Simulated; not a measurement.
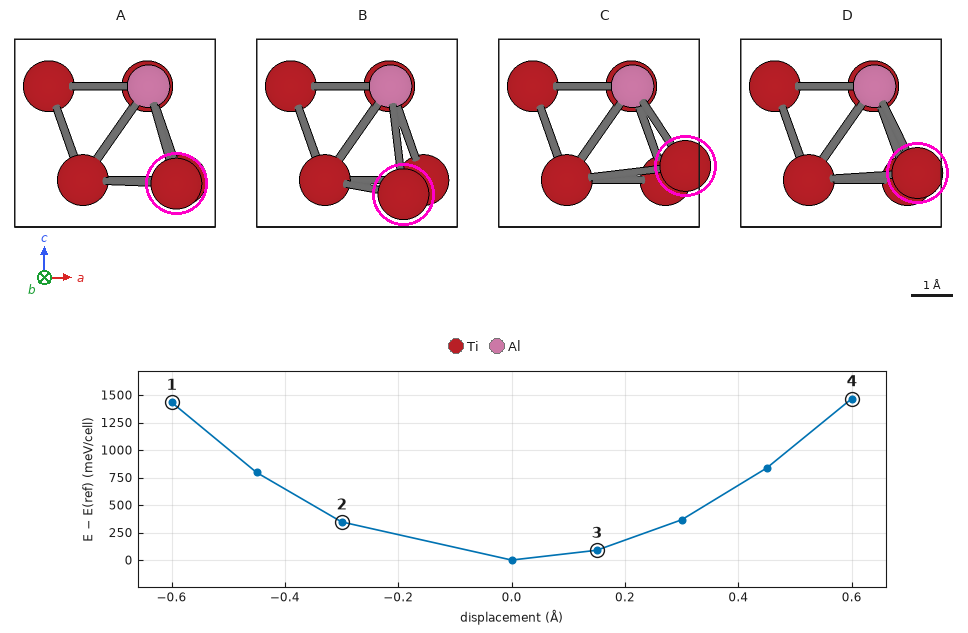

A scan of a crystal of Ti3Al (P6_3/mmc): a Ti atom (one in each cell of 8 atoms) is moved towards the nearest copy of atom 4 (Ti) at 3.987 Å, all else fixed. The frames are shuffled; the numbered points of the plot belong to them. A ball-and-stick model of the cell of the calculation, seen along the b axis. The ringed atoms are those of the scanned coordinate.

Level of theory: DFT PBEsol, scalar-relativistic, plane waves, PAW. Settings: plane-wave cutoff 420 eV; k-point mesh 12 × 12 × 10; occupations gaussian; smearing width 0.15 eV; no spin polarisation. Energies (free energies at the smearing named) are counted from the relaxed crystal.

> Match the frames to the points.

Point 1 is frame C (the displacement −0.60 Å, 1434 meV/cell); 2 is frame D (the displacement −0.30 Å, 347 meV/cell); 3 is frame A (the displacement 0.15 Å, 89 meV/cell); 4 is frame B (the displacement 0.60 Å, 1467 meV/cell). The lowest computed point lies at the displacement 0.00 Å (0 meV/cell). A fit over the points gives a curvature at zero of about 7.9 eV/Å². The well is nearly symmetric. At the highest point the shortest interatomic distance is 2.41 Å, against 2.79 Å in the reference. The distortion takes the space group from P6_3/mmc to P1.

Timing: 8 of the runs behind this (PBEsol single point; inputs of 8 atoms) took 6.1 to 69 s of wall time each (median 56 s), on 2 threads of AMD EPYC 9R45 (Zen 5). Launch command: `dft run input.yaml --threads 2 --pin off --max-ram 5120MiB --backend cpu --events-out ev --progress --plain --runs-dir out`. The hosts were shared, so the times are rough. The program was a development build.
